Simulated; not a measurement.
**Two runs on CdTe**

System: CdTe (Cmcm, 4 atoms in the cell).
Method of the first run: Kohn-Sham DFT of a periodic cell, HSE06 form with a typed share of exact exchange, built-in PAW, no spin polarisation.

The structure derives from a Materials Project entry. Text and figures count atoms from 1; the logs count them from 0 in places.

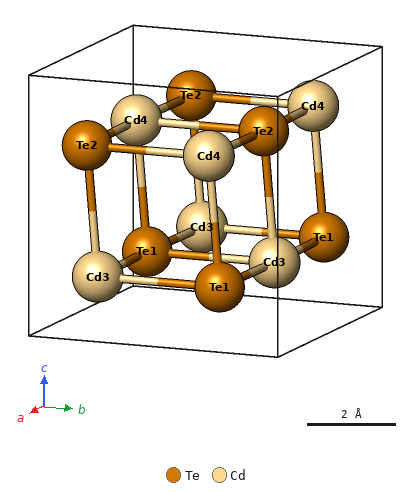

The structure (ball-and-stick view of the cell 2 times as large as that of the calculation, set on its symmetry axes, seen slightly off an axis; atoms are numbered from 1 in the order of the input). An atom can appear more than once, as a periodic image. Near neighbours in the periodic cell (some may lie outside the picture): Te has 6 Cd at 3.03 to 3.16 Å; Cd has 6 Te at 3.03 to 3.16 Å.

**Input, the first run**
```yaml
crystal:
  lattice:
    - [3.065291, -3.094609, 0.0]
    - [3.065291, 3.094609, 0.0]
    - [0.0, 0.0, 6.090652]
  atoms:
    - { symbol: Te, position: [0.233863, 0.766137, 0.25] }
    - { symbol: Te, position: [0.766137, 0.233863, 0.75] }
    - { symbol: Cd, position: [0.72297, 0.27703, 0.25] }
    - { symbol: Cd, position: [0.27703, 0.72297, 0.75] }
hamiltonian:
  xc: { exchange: pbe, correlation: pbe, exx: { coeff: 0.25, omega: 0.6 } }
  pseudopotentials: { kind: paw }
kpoints:
  mp_grid: { grid: [3, 3, 3] }
scf:
  occupations: { method: fermi_dirac, width: 0.05 }
output:
  forces: true
  stress: true
  eigenvalues: true
```

Launched with:
```bash
dft run input.yaml --threads 2 --pin off --max-ram 5632MiB --backend cpu --events-out ev --progress --plain --runs-dir out
```

Hardware: 2 threads of Intel Xeon @ 3.00GHz (Skylake/Cascade Lake), 12 GiB of memory available, shared host.

**Output, shortened to warnings, some set-up lines, iterations and results (the first run)**
```
Warning: output.stress: scf.convergence.dr2_threshold = 1e-7 eV (the SCF's general default) is looser than the 4e-10 eV advised for a printed stress (1e-10 eV for each atom of the cell: 4). What an SCF threshold leaves in a stress goes as its square root, and in the free energy as the threshold itself, and one threshold admits the most on a small cell: of the crystals measured, under no hybrid …
Warning: output.stress: scf.exx.energy_threshold = 1e-6 eV is looser than the 4e-8 eV advised for a stress under a hybrid functional (1e-8 eV for each atom of the cell: 4). Every SCF of the exchange loop can meet its threshold on dr2 while the loop round them stops early: no threshold on dr2 bounds what that leaves in the stress. Set scf.exx.energy_threshold to 4e-8 eV or tighter. The threshold …
Basis set: ecut = 420 eV, 2273 PW (Γ), exchange–correlation on 60×60×90 points (8 copies of the dense FFT grid, shifted against one another)
Symmetry: 8 space group operations
k-points: 8 of 27
Initial density: superposition of atomic densities (neutral atoms: chi_scale 0, normalization atom), corrected by the library's trained network
[...]
SCF iter   1: F=—  HF=-30469.645030 eV  |F-HF|=—  |Δ(HF+E_count)|=         —  Δρ=1.34e-3  dr2=2.43e-3  ethr=1.77e-3  ⟨swp⟩=9.1  Hψ=1460  notcnv=0
SCF iter   2: F=—  HF=-30469.645876 eV  |F-HF|=—  |Δ(HF+E_count)|=   8.45e-4  Δρ=6.98e-4  dr2=7.56e-4  ethr=3.38e-6  ⟨swp⟩=4.8  Hψ=987  notcnv=0  defer=3
SCF iter   3: F=—  HF=-30469.646022 eV  |F-HF|=—  |Δ(HF+E_count)|=   1.46e-4  Δρ=2.48e-4  dr2=1.04e-4  ethr=1.05e-6  ⟨swp⟩=3.2  Hψ=694  notcnv=0  defer=3
SCF iter   4: F=—  HF=-30469.646061 eV  |F-HF|=—  |Δ(HF+E_count)|=   3.87e-5  Δρ=7.08e-5  dr2=9.69e-6  ethr=1.34e-8  ⟨swp⟩=2.4  Hψ=1426  notcnv=0  defer=2
SCF iter   5: F=—  HF=-30469.646064 eV  |F-HF|=—  |Δ(HF+E_count)|=   2.80e-6  Δρ=2.18e-5  dr2=6.70e-7  ethr=1.34e-8  ⟨swp⟩=3.0  Hψ=716  notcnv=0
[... 13 lines ...]
SCF iter   2: F=—  HF=-30485.438481 eV  |F-HF|=—  |Δ(HF+E_count)|=   5.89e-6  Δρ=1.12e-5  dr2=8.73e-8  ethr=1.04e-9  ⟨swp⟩=4.1  Hψ=1006  notcnv=0
SCF iter   3: F=—  HF=-30485.438481 eV  |F-HF|=—  |Δ(HF+E_count)|=   3.04e-7  Δρ=4.31e-6  dr2=1.05e-8  ethr=1.20e-10  ⟨swp⟩=3.9  Hψ=885  notcnv=0  defer=3
SCF iter   4: F=—  HF=-30485.438481 eV  |F-HF|=—  |Δ(HF+E_count)|=   3.01e-9  Δρ=1.97e-6  dr2=1.60e-9  ethr=1.45e-11  ⟨swp⟩=3.1  Hψ=807  notcnv=0
SCF iter   5: F=-30485.438481 eV  HF=-30485.438481 eV  |F-HF|=1.75e-10  |Δ(HF+E_count)|=   1.23e-8  Δρ=5.88e-7  dr2=2.60e-10  ethr=2.53e-12 (applied; sched 1.45e-12)  …
SCF 3 converged in 5 iterations: F = -30485.438481 eV  dr2 = 2.60e-10
  Residual-converged pass: ⟨swp⟩=3.0  Hψ=685  notcnv=0  max |occ|·‖R‖ = 2.7e-7 eV (tolerance 2.7e-7 eV)  dr2=2.61e-10  dr2_onsite=4.59e-11  max |Δocc| = 1.8e-13
hybrid outer 2: dexx = +2.683e-7 eV, tail = 2.27e-8 eV, Δε = 2.99e-3 eV (about 6.76e-5 eV left of the loop's levels), ΔF = 9.72e-4 eV/Å (tail 3.03e-4)
hybrid SCF converged: 2 outer / 12 inner (+8 warm-up), last move |dexx| = 2.68e-7 eV, tail = 2.27e-8 eV
Stability not checked: this state was not tested for a lower state beside it, because the functional holds exact exchange (a hybrid, or Hartree-Fock), whose exchange loop this test does not read (fock_operator; see scf.lower_state_search)
Free energy (F): -30485.438475 eV
Frozen-core exchange: fock
Harris-Foulkes:  -30485.438475 eV  (|F-HF|=1.75e-10)
Internal energy: -30485.424650 eV  (E = F + TS)
E sigma→0 (E₀):  -30485.431563 eV
Entropy (-TS):   -0.013825 eV (-3.456 meV/atom)
Fermi energy:    9.788641 eV
--- Per-component energies (eV) ---
  E_band       = -1550.350048
  E_kinetic    = 1371.748268
  E_local      = -9259.202061  (includes V_loc(G=0)·N_el)
  E_nonlocal   = -554.242986
  E_hartree    = 4764.043124
  E_xc         = -510.783489
  E_vxc        = -543.861533  (∫ρ·V_xc dr)
  E_exx        = -216.860137  (= α·E_x^exact, valence–valence)
  E_paw        = -17384.305356  (= ΣΔE_a)
  E_vpaw       = -1659.158429  (= ΣTr[D̂ρ^β])
  E_aug_tail   = -0.000353  (compensation charges beyond the density's cutoff)
  E_ewald      = -8694.132785
  E_core_change = -1.688875  (= ΣΔE_core)
  E_smearing   = -0.013825  (= −TS)
  E_closure    = -0.000000  (closes the sum)
  Σ components = -30485.438475   (vs F -30485.438475, Δ=-3.64e-12)
--- Forces (eV/Å), atoms counted from 1 ---
  atom   1  Te     0.00000000    -0.06217213    -0.00000000
  atom   2  Te     0.00000000     0.06217213     0.00000000
  atom   3  Cd     0.00000000    -0.01290346    -0.00000000
  atom   4  Cd     0.00000000     0.01290346     0.00000000
  max |Σ_I F_I| component: 6.94e-18 eV/Å
--- Stress (GPa, compression-positive) ---
        0.662904       0.000000      -0.000000
        0.000000       0.645928       0.000000
       -0.000000       0.000000      -1.706933
  P = ⅓ Tr σ = -0.1327 GPa (-1.327 kbar)
```

For the second run the input was changed thus:
```diff
-  xc: { exchange: pbe, correlation: pbe, exx: { coeff: 0.25, omega: 0.6 } }
+  xc: { exchange: pbe, correlation: pbe, exx: { coeff: 0.25, omega: 0.4 } }
```

What does this change do to the results?

The total energies belong to different methods, so their difference says nothing on which is more stable or more accurate. The pressure goes from −0.13 to −0.51 GPa. The SCF takes 22 iterations against 20.

**Output, shortened to warnings, some set-up lines, iterations and results (the second run)**
```
Warning: output.stress: scf.convergence.dr2_threshold = 1e-7 eV (the SCF's general default) is looser than the 4e-10 eV advised for a printed stress (1e-10 eV for each atom of the cell: 4). What an SCF threshold leaves in a stress goes as its square root, and in the free energy as the threshold itself, and one threshold admits the most on a small cell: of the crystals measured, under no hybrid …
Warning: output.stress: scf.exx.energy_threshold = 1e-6 eV is looser than the 4e-8 eV advised for a stress under a hybrid functional (1e-8 eV for each atom of the cell: 4). Every SCF of the exchange loop can meet its threshold on dr2 while the loop round them stops early: no threshold on dr2 bounds what that leaves in the stress. Set scf.exx.energy_threshold to 4e-8 eV or tighter. The threshold …
Basis set: ecut = 420 eV, 2273 PW (Γ), exchange–correlation on 60×60×90 points (8 copies of the dense FFT grid, shifted against one another)
Symmetry: 8 space group operations
k-points: 8 of 27
Initial density: superposition of atomic densities (neutral atoms: chi_scale 0, normalization atom), corrected by the library's trained network
[...]
SCF iter   1: F=—  HF=-30469.645373 eV  |F-HF|=—  |Δ(HF+E_count)|=         —  Δρ=1.36e-3  dr2=2.48e-3  ethr=1.77e-3  ⟨swp⟩=9.1  Hψ=1461  notcnv=0
SCF iter   2: F=—  HF=-30469.646205 eV  |F-HF|=—  |Δ(HF+E_count)|=   8.32e-4  Δρ=7.00e-4  dr2=7.60e-4  ethr=3.45e-6  ⟨swp⟩=4.8  Hψ=982  notcnv=0  defer=3
SCF iter   3: F=—  HF=-30469.646352 eV  |F-HF|=—  |Δ(HF+E_count)|=   1.47e-4  Δρ=2.51e-4  dr2=1.06e-4  ethr=1.05e-6  ⟨swp⟩=3.2  Hψ=693  notcnv=0  defer=3
SCF iter   4: F=—  HF=-30469.646392 eV  |F-HF|=—  |Δ(HF+E_count)|=   3.96e-5  Δρ=7.04e-5  dr2=9.50e-6  ethr=1.32e-8  ⟨swp⟩=2.2  Hψ=1423  notcnv=0
SCF iter   5: F=—  HF=-30469.646395 eV  |F-HF|=—  |Δ(HF+E_count)|=   2.93e-6  Δρ=2.21e-5  dr2=6.32e-7  ethr=1.32e-8  ⟨swp⟩=3.0  Hψ=714  notcnv=0
[... 15 lines ...]
SCF iter   5: F=—  HF=-30485.882844 eV  |F-HF|=—  |Δ(HF+E_count)|=   8.87e-8  Δρ=1.18e-6  dr2=1.19e-9  ethr=2.74e-12 (applied; sched 2.69e-12)  ⟨swp⟩=4.8  Hψ=977  notcnv=0  …
SCF iter   6: F=—  HF=-30485.882844 eV  |F-HF|=—  |Δ(HF+E_count)|=  4.04e-10  Δρ=1.09e-7  dr2=8.09e-10  ethr=2.17e-12 (applied; sched 1.51e-12)  ⟨swp⟩=3.0  Hψ=783  notcnv=0
SCF iter   7: F=—  HF=-30485.882844 eV  |F-HF|=—  |Δ(HF+E_count)|=   4.14e-9  Δρ=5.12e-8  dr2=2.56e-10  ethr=1.76e-12 (applied; sched 1.00e-12)  ⟨swp⟩=2.0  Hψ=644  notcnv=0
SCF iter   8: F=-30485.882844 eV  HF=-30485.882844 eV  |F-HF|=7.28e-12  |Δ(HF+E_count)|=  6.48e-10  Δρ=2.19e-8  dr2=3.36e-13  ethr=1.76e-12 (applied; sched 1.00e-12)  …
SCF 3 converged in 8 iterations: F = -30485.882844 eV  dr2 = 3.36e-13
  Residual-converged pass: ⟨swp⟩=2.8  Hψ=650  notcnv=0  max |occ|·‖R‖ = 2.7e-7 eV (tolerance 2.7e-7 eV)  dr2=3.50e-13  dr2_onsite=7.93e-14  max |Δocc| = 3.3e-15
hybrid outer 2: dexx = +4.923e-7 eV, tail = 3.56e-8 eV, Δε = 2.56e-3 eV (about 6.35e-5 eV left of the loop's levels), ΔF = 7.94e-4 eV/Å (tail 2.65e-4)
hybrid SCF converged: 2 outer / 14 inner (+8 warm-up), last move |dexx| = 4.92e-7 eV, tail = 3.56e-8 eV
Stability not checked: this state was not tested for a lower state beside it, because the functional holds exact exchange (a hybrid, or Hartree-Fock), whose exchange loop this test does not read (fock_operator; see scf.lower_state_search)
Free energy (F): -30485.882838 eV
Frozen-core exchange: fock
Harris-Foulkes:  -30485.882838 eV  (|F-HF|=7.28e-12)
Internal energy: -30485.872116 eV  (E = F + TS)
E sigma→0 (E₀):  -30485.877477 eV
Entropy (-TS):   -0.010723 eV (-2.681 meV/atom)
Fermi energy:    9.699406 eV
--- Per-component energies (eV) ---
  E_band       = -1573.661439
  E_kinetic    = 1371.401448
  E_local      = -9259.376864  (includes V_loc(G=0)·N_el)
  E_nonlocal   = -553.743561
  E_hartree    = 4764.338188
  E_xc         = -496.780541
  E_vxc        = -530.881990  (∫ρ·V_xc dr)
  E_exx        = -240.987553  (= α·E_x^exact, valence–valence)
  E_paw        = -17374.991393  (= ΣΔE_a)
  E_vpaw       = -1647.763991  (= ΣTr[D̂ρ^β])
  E_aug_tail   = -0.000354  (compensation charges beyond the density's cutoff)
  E_ewald      = -8694.132785
  E_core_change = -1.598701  (= ΣΔE_core)
  E_smearing   = -0.010723  (= −TS)
  E_closure    = 0.000000  (closes the sum)
  Σ components = -30485.882838   (vs F -30485.882838, Δ=0.00e0)
--- Forces (eV/Å), atoms counted from 1 ---
  atom   1  Te     0.00000000    -0.07671467    -0.00000000
  atom   2  Te     0.00000000     0.07671467     0.00000000
  atom   3  Cd     0.00000000    -0.00686754    -0.00000000
  atom   4  Cd     0.00000000     0.00686754     0.00000000
  max |Σ_I F_I| component: 1.39e-17 eV/Å
--- Stress (GPa, compression-positive) ---
        0.297270       0.000000      -0.000000
        0.000000       0.279069       0.000000
       -0.000000       0.000000      -2.100875
  P = ⅓ Tr σ = -0.5082 GPa (-5.082 kbar)
```

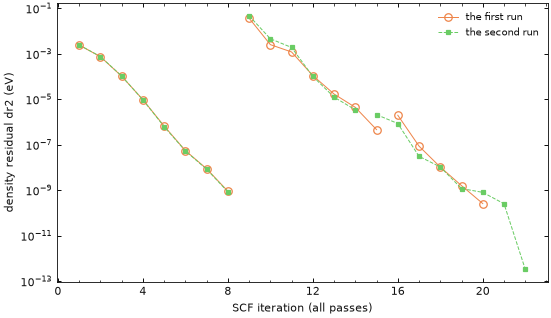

Convergence of the two runs: density residual dr2 against the SCF iteration. A break in a curve parts two SCF passes. The first run takes 20 iterations in all, and the second run takes 22.

**The two runs side by side**

```csv
quantity,the first run,the second run
outcome,converged,converged
free energy per atom (eV),−7621.3596,−7621.4707
"energy per atom, smearing taken to zero (eV)",−7621.3579,−7621.4694
gap on the mesh (eV),0.00,0.00
pressure (GPa),−0.13,−0.51
largest force (eV/Å),0.062,0.077
SCF iterations,20,22
irreducible k-points,8,8
plane waves at Γ,2273,2273
wall time (shared host),27 s,29 s
```

For both runs: Warnings: the exchange loop's threshold is looser than advised for the stress; the SCF threshold is looser than advised for the printed stress.
